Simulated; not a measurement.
Geometry relaxation of BH6N (part 2 of 2)

The same run, continued: BH6N (8 atoms in the cell); DFT PBEsol, scalar-relativistic, plane waves, PAW, no spin polarisation; cutoff 420 eV, 1×1×1 k-mesh, Gaussian smearing of 0.05 eV. The structure derives from a Materials Project entry. It belongs to a series of runs on one base structure; here: cluster of 2 atoms cut as a sphere about bond, cut bonds capped with H.

Geometry of the input (Å; fractional positions):
```
9.9000  0.0000  0.0000
0.0000  10.8000  0.0000
0.0000  0.0000  11.3000
B  0.5000  0.5642  0.4842
N  0.5000  0.4284  0.5309
H  0.5000  0.5642  0.3789
H  0.4020  0.6161  0.5198
H  0.5980  0.6161  0.5198
H  0.4160  0.3839  0.5003
H  0.5840  0.3839  0.5003
H  0.5000  0.4284  0.6211
```

```
WARN: The output density's exchange-correlation potential varies sharply where the density is thin. Do not read a vacuum level from v_tot or v_xc, or from such a field of the output density. On a cell that repeats whose density bears no net charge and no dipole along the vacuum's axis use v_es (v_loc + v_h of the components); under efield.dipole_correction with no amplitude use v_es + v_field, which holds any external_charges[].barrier, or the levels of the report's work_function block, which leave it out; under a non-zero efield.amplitude the vacuum is tilted and has no level; on a cell that repeats and bears such a dipole with no correction it is tilted too, and efield.dipole_correction with no amplitude gives each side of its ramp a level where efield: is served; in a cell that repeats whose density bears a net charge (total_charge, or a fill off its count) it is curved and has none; of a slab under crystal.periodic whose density bears no net charge use v_es, which has a level on each side, short of where the two are joined; of another it falls or rises all the way out and has none; of a slab beside external_charges read slab_vacuum_level instead, which it has where they leave it neutral. The grid or the basis barely resolves most such structure, and the values can differ between equally converged runs; as a rule a tighter scf.convergence.dr2_threshold does not remove it. Where the density itself ripples (under the LDA too) a higher basis.ecutwfc lessens it. The files hold the spikes' plane waves up to the density's cutoff. Files: v_tot_of_output_density and the like, and their columns of v_z.tsv (output.write_potential); v_xc_of_output_density and the like, and their columns of v_comp_z.tsv (output.write_potential_components). Measured: with its Gaussian average of σ = 0.25 Å subtracted twice, the exchange-correlation potential is over 0.1 eV at 321 of the grid points where the equally averaged density (valence and model cores) is under 1e-3 e/Å³, and 0.385 eV at the most among them, at an averaged density of 2.8e-6 e/Å³. The input density's (outcome.potential() and, of a run that writes arrays, v_tot and v_xc) is over 0.1 eV, so measured, at 353 points of its own thin density, 0.412 eV at the most. See output.write_potential in the manual, Limitations
SCF converged after 5 iterations
Free energy (F): -626.543632 eV
Harris-Foulkes:  -626.543632 eV  (|F-HF|=3.75e-9)
Internal energy: -626.543632 eV  (E = F + TS)
E sigma→0 (E₀):  -626.543632 eV
Fermi energy:    -3.588923 eV
--- Per-component energies (eV) ---
  E_band       = -165.464077
  E_kinetic    = 262.303128
  E_local      = -1595.354089  (includes V_loc(G=0)·N_el)
  E_nonlocal   = 67.286209
  E_hartree    = 653.548776
  E_xc         = -142.375822
  E_vxc        = -179.980686  (∫ρ·V_xc dr)
  E_paw        = -201.937811  (= ΣΔE_a)
  E_vpaw       = -26.810589  (= ΣTr[D̂ρ^β])
  E_aug_tail   = -0.007538  (compensation charges beyond the density's cutoff)
  E_ewald      = 329.950706
  E_core_change = 0.042810  (= ΣΔE_core)
  E_smearing   = -0.000000  (= −TS)
  E_closure    = 0.000000  (closes the sum)
  Σ components = -626.543632   (vs F -626.543632, Δ=0.00e0)
--- Forces (eV/Å), atoms counted from 1 ---
  atom   1  B      0.00000000     0.00965471    -0.00777904
  atom   2  N      0.00000000     0.02490107    -0.00433679
  atom   3  H      0.00000000     0.00138219     0.00425381
  atom   4  H      0.00678932    -0.00694296    -0.00131457
  atom   5  H     -0.00678932    -0.00694296    -0.00131457
  atom   6  H      0.00101606    -0.00610111     0.00279307
  atom   7  H     -0.00101606    -0.00610111     0.00279307
  atom   8  H      0.00000000    -0.00983795     0.00489152
  max |Σ_I F_I| component: 1.35e-5 eV/Å
--- Band table (eV) ---
  k-point 0: bands = ["-23.3744", "-13.2870", "-13.2845", "-12.3088", "-8.2700", "-6.1041", "-6.1033", "-1.0747", "0.3580", "0.4250", "0.5908", "0.8454", "0.9870", "1.2877", "1.6223"]
--- Relaxed structure (6 steps of the walk, 6 accepted, 0 SCFs on fresh bases) ---
  F+E_penalty+E_count = -626.54363248 eV   max|allowed force component| = 2.490e-2 eV/Å
  atoms:
    - { symbol: B, position: [0.5000000000000001, 0.5705443969324222, 0.4824481831295943] }
    - { symbol: N, position: [0.5000000000000001, 0.4284604730311327, 0.5304845272538519] }
    - { symbol: H, position: [0.5000000000000001, 0.5628585607566535, 0.37467973054370307] }
    - { symbol: H, position: [0.39714669342791703, 0.6174396717065582, 0.5217186940871489] }
    - { symbol: H, position: [0.602853306572083, 0.6174396717065582, 0.5217186940871489] }
    - { symbol: H, position: [0.41640871096619564, 0.3813523787099414, 0.5015607332946725] }
    - { symbol: H, position: [0.5835912890338045, 0.3813523787099414, 0.5015607332946725] }
    - { symbol: H, position: [0.5000000000000001, 0.4257406510467923, 0.6211447587092082] }
--- Löwdin populations: 8 sites ---
  site symbol       q [e]
     0      B      3.4255
     1      N      5.4664
     2      H      0.9791
     3      H      0.9791
     4      H      0.9791
     5      H      0.6446
     6      H      0.6446
     7      H      0.6447
  spilling = 0.016915 (of n_electrons = 14.000000)
```

### File populations.tsv
```
# site	symbol	l	j	q
# orbitals = lowdin
# n_electrons = 14.000000
# spilling = 0.016915
0	B	0_2S	-	0.825996
0	B	1_2P	-	2.599534
1	N	0_2S	-	1.278056
1	N	1_2P	-	4.188372
2	H	0_1S	-	0.979066
3	H	0_1S	-	0.979081
4	H	0_1S	-	0.979081
5	H	0_1S	-	0.644643
6	H	0_1S	-	0.644643
7	H	0_1S	-	0.644721
```

### Trajectory as extended XYZ (Å, eV, eV/Å), 6 frames, from step=1 to step=6
```
8
Lattice="9.9000 0.0000 0.0000 0.0000 10.8000 0.0000 0.0000 0.0000 11.3000" Properties=species:S:1:pos:R:3:forces:R:3 step=1 energy=-626.43765
B     4.9500    6.0935    5.4712    0.0000   0.9868  -0.2644
N     4.9500    4.6265    5.9988    0.0000  -0.2430  -0.0143
H     4.9500    6.0935    4.2812    0.0000  -0.2658  -0.7065
H     3.9802    6.6534    5.8739   -0.6677   0.1384   0.3367
H     5.9198    6.6534    5.8739    0.6677   0.1384   0.3367
H     4.1188    4.1466    5.6536   -0.0991  -0.2717   0.0724
H     5.7812    4.1466    5.6536    0.0991  -0.2717   0.0724
H     4.9500    4.6265    7.0188    0.0000  -0.2113   0.1670
8
Lattice="9.9000 0.0000 0.0000 0.0000 10.8000 0.0000 0.0000 0.0000 11.3000" Properties=species:S:1:pos:R:3:forces:R:3 step=2 energy=-626.52353
B     4.9500    6.1292    5.4633    0.0000   0.5782  -0.1990
N     4.9500    4.6356    5.9932    0.0000  -0.2586   0.0575
H     4.9500    6.0700    4.2525    0.0000  -0.0504  -0.1942
H     3.9454    6.6548    5.8925   -0.1741   0.0419   0.0874
H     5.9546    6.6548    5.8925    0.1741   0.0419   0.0874
H     4.1208    4.1389    5.6576   -0.0296  -0.1193   0.0436
H     5.7792    4.1389    5.6576    0.0296  -0.1193   0.0436
H     4.9500    4.6178    7.0159    0.0000  -0.1150   0.0732
8
Lattice="9.9000 0.0000 0.0000 0.0000 10.8000 0.0000 0.0000 0.0000 11.3000" Properties=species:S:1:pos:R:3:forces:R:3 step=3 energy=-626.53047
B     4.9500    6.1694    5.4490    0.0000  -0.1778   0.0599
N     4.9500    4.6131    6.0002    0.0000   0.7175  -0.2386
H     4.9500    6.0922    4.2339    0.0000  -0.0624  -0.0422
H     3.9361    6.6802    5.8884   -0.0557  -0.0330   0.0455
H     5.9639    6.6802    5.8884    0.0557  -0.0330   0.0455
H     4.1318    4.1113    5.6760   -0.4083  -0.2177  -0.1740
H     5.7682    4.1113    5.6760    0.4083  -0.2177  -0.1740
H     4.9500    4.5824    7.0132    0.0000   0.0237   0.4781
8
Lattice="9.9000 0.0000 0.0000 0.0000 10.8000 0.0000 0.0000 0.0000 11.3000" Properties=species:S:1:pos:R:3:forces:R:3 step=4 energy=-626.54339
B     4.9500    6.1640    5.4504    0.0000  -0.0437   0.0178
N     4.9500    4.6289    5.9947    0.0000   0.0407  -0.0212
H     4.9500    6.0759    4.2330    0.0000   0.0199   0.0053
H     3.9305    6.6643    5.8971    0.0081   0.0214  -0.0115
H     5.9695    6.6643    5.8971   -0.0081   0.0214  -0.0115
H     4.1228    4.1216    5.6671   -0.0178  -0.0246  -0.0012
H     5.7772    4.1216    5.6671    0.0178  -0.0246  -0.0012
H     4.9500    4.5994    7.0185    0.0000  -0.0099   0.0230
8
Lattice="9.9000 0.0000 0.0000 0.0000 10.8000 0.0000 0.0000 0.0000 11.3000" Properties=species:S:1:pos:R:3:forces:R:3 step=5 energy=-626.54339
B     4.9500    6.1640    5.4504    0.0000  -0.0446   0.0181
N     4.9500    4.6289    5.9947    0.0000   0.0435  -0.0221
H     4.9500    6.0759    4.2330    0.0000   0.0189   0.0044
H     3.9305    6.6643    5.8971    0.0070   0.0210  -0.0107
H     5.9695    6.6643    5.8971   -0.0070   0.0210  -0.0107
H     4.1228    4.1216    5.6671   -0.0207  -0.0255  -0.0027
H     5.7772    4.1216    5.6671    0.0207  -0.0255  -0.0027
H     4.9500    4.5994    7.0185    0.0000  -0.0090   0.0264
8
Lattice="9.9000 0.0000 0.0000 0.0000 10.8000 0.0000 0.0000 0.0000 11.3000" Properties=species:S:1:pos:R:3:forces:R:3 step=6 energy=-626.54363
B     4.9500    6.1619    5.4517    0.0000   0.0097  -0.0078
N     4.9500    4.6274    5.9945    0.0000   0.0249  -0.0043
H     4.9500    6.0789    4.2339    0.0000   0.0014   0.0043
H     3.9318    6.6683    5.8954    0.0068  -0.0069  -0.0013
H     5.9682    6.6683    5.8954   -0.0068  -0.0069  -0.0013
H     4.1224    4.1186    5.6676    0.0010  -0.0061   0.0028
H     5.7776    4.1186    5.6676   -0.0010  -0.0061   0.0028
H     4.9500    4.5980    7.0189    0.0000  -0.0098   0.0049
```

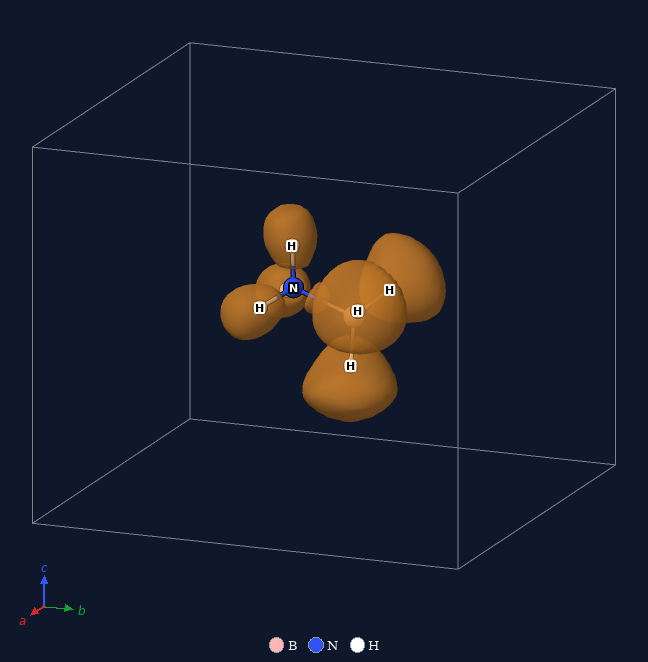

Isosurface of the electron localisation function at 0.85 (orange), seen slightly off an axis. Core shells and regions of very low density are left out. Sticks mark near contacts. Counts are for one cell; the picture repeats the cell along the surface. Along the contacts the grid gives the following. N–H (1.02 Å): the ELF climbs to about 1 towards the hydrogen, as it does in any bond to H (a covalent bond by its length). B–H (1.22 Å): the ELF climbs to about 1 towards the hydrogen; a covalent bond by its length. The fields are those of the smooth PAW valence density.

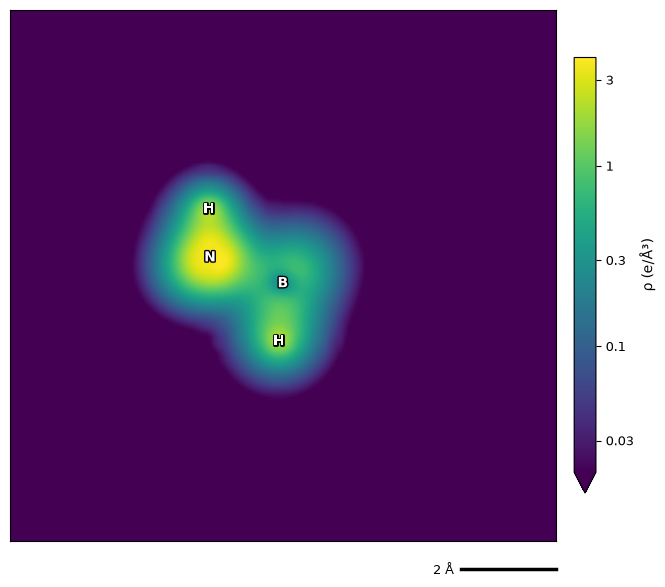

Valence charge density (pseudo) on the (100) plane of the calculation cell, a cut from vacuum to vacuum. The section cuts through B, N and H sites. N–H (1.02 Å): ρ at the midpoint is about 2.9 e/Å³. B–H (1.22 Å): ρ at the midpoint is about 1.1 e/Å³. B–N (1.63 Å): ρ is about 1.2 e/Å³ halfway. The density dies away to nearly zero in the vacuum.

### Summary

```csv
quantity,value
outcome,converged
electrons treated,14
free energy,−626.5436 eV
Fermi energy,−3.589 eV
gap on the k-point mesh,5.03 eV
final volume,1208.20 Å³
largest force (length of the vector) at the end,0.025 eV/Å
hardware,"4 threads of AMD EPYC (Zen 5), 192 GiB of memory available, shared host"
wall time,5.1 s (CPU time 17 s)
peak memory,0.76 GiB
```

### Remarks

Warnings of the run: the exchange-correlation potential is rough where the density is thin.
